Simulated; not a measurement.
System: MgO.

Input file:

```
crystal:
  lattice:
    - [3.255403447, 0.0, 0.0]
    - [-1.6277017235, 2.8192620847, 0.0]
    - [0.0, 0.0, 10.4160299547]
  atoms:
    - { symbol: Mg, position: [0.3354272306, 0.6708544613, 0.9695925587] }
    - { symbol: Mg, position: [3.90134e-05, 7.80268e-05, 0.2209429155] }
    - { symbol: Mg, position: [0.0111723997, 0.0223447995, 0.7209429155] }
    - { symbol: Mg, position: [0.6668966301, 0.3337932601, 0.4695925587] }
    - { symbol: O, position: [0.3161302502, 0.6322605004, 0.7799203897] }
    - { symbol: O, position: [-0.0008015854, -0.0016031707, 0.5295423161] }
    - { symbol: O, position: [-0.0026285782, -0.0052571565, 0.0295423161] }
    - { symbol: O, position: [0.6667377013, 0.3334754027, 0.2799203897] }
basis:
  ecutwfc: 520.0
kpoints:
  mp_grid: { grid: [9, 9, 4] }
hamiltonian:
  xc: pbesol
  pseudopotentials: { kind: paw, paw: { folder: soft_1 } }
scf:
  occupations: { method: gaussian, width: 0.05 }
output:
  forces: true
  stress: true
  eigenvalues: true
  write_density: true
  write_potential: true
  elf: true
  volumetric_format: npy
```

Run with:

```sh
dft run input.yaml --threads 2 --pin off --max-ram 4096MiB --backend cpu --events-out ev --progress --plain --runs-dir out
```

Below, planes, directions and counts refer to the conventional cell (a = 5.64 Å, b = 3.26 Å, c = 10.42 Å, α = 90.00°, β = 90.00°, γ = 90.00°).

Space group Cm; a point of a scan over the structure, not its minimum; a structure from a database of computed crystals, not necessarily the ambient phase; changed on purpose from its base cell (mode 20 frozen in at -0.097 Å, equal normal strain along x, y and z +0.0000); not relaxed (largest force 2.0 eV/Å); PAW files of the earlier set (soft_1).

Level of theory: DFT PBEsol, scalar-relativistic, plane waves, PAW.

Question: Predict the valence pseudo-density and electron localisation function between the atoms.

Answer: Mg–O (1.99 Å): the density is about 0.45 e/Å³ at the midpoint; the ELF peaks at about 0.85 in the valence shell of O, 0.7 Å from its nucleus, and is about 0.40 at the midpoint: an ionic contact with no shared pair.

Question: Does the calculation give a band gap?

Answer: It is gapped, with a Kohn–Sham gap of 3.4 eV at the computed k-points (the band edges may lie off the mesh, which would make the gap smaller).

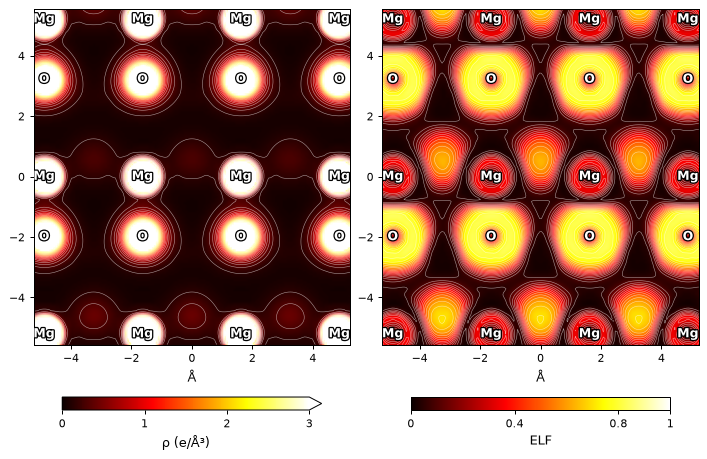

Computed valence pseudo-density and electron localisation function on the (100) plane of the conventional cell, in this order. Atoms just off the plane (Mg, 0.9 Å away and O, 0.9 Å away) can leave unmarked features too.

Core electrons are frozen (PAW), and the valence fields are smoothed inside the atomic spheres.

Run time: the PBEsol single point behind this (8 atoms in its input) took 52 s (wall time) on 2 threads of Arm Neoverse N1, with a peak memory of 0.56 GiB. The host was shared, and the program was a development build.
